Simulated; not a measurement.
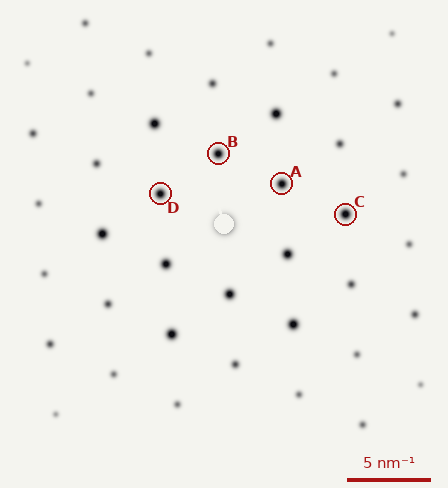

Simulated selected-area electron diffraction pattern (120 kV, kinematic approximation, thin crystal, B = 0.8 Å² for all atoms). The zone axis points towards the electron source and the pattern is seen from the source side.

The sample is Ru, space group P6_3/mmc (No. 194), a = 2.720 Å, c = 4.297 Å (hexagonal axes). Structure: the geometry relaxed with DFT PBE, scalar-relativistic, plane waves, PAW.

Spot A is indexed -1 0 0 and spot B 0 -1 0.

Q: What are the indices of the remaining marked spots?

A: C = 2A − B = -2 1 0 (d = 1.360 Å). D = −A + B = 1 -1 0 (d = 2.356 Å).

Q: Which zone axis is this?

A: The cross product of A and B is parallel to [001]; every spot obeys hu + kv + lw = 0.

Time and hardware: the PBE cell relaxation behind this (2 atoms in its input) took 28 s of wall time on one thread (processor not recorded). The program was a development build.
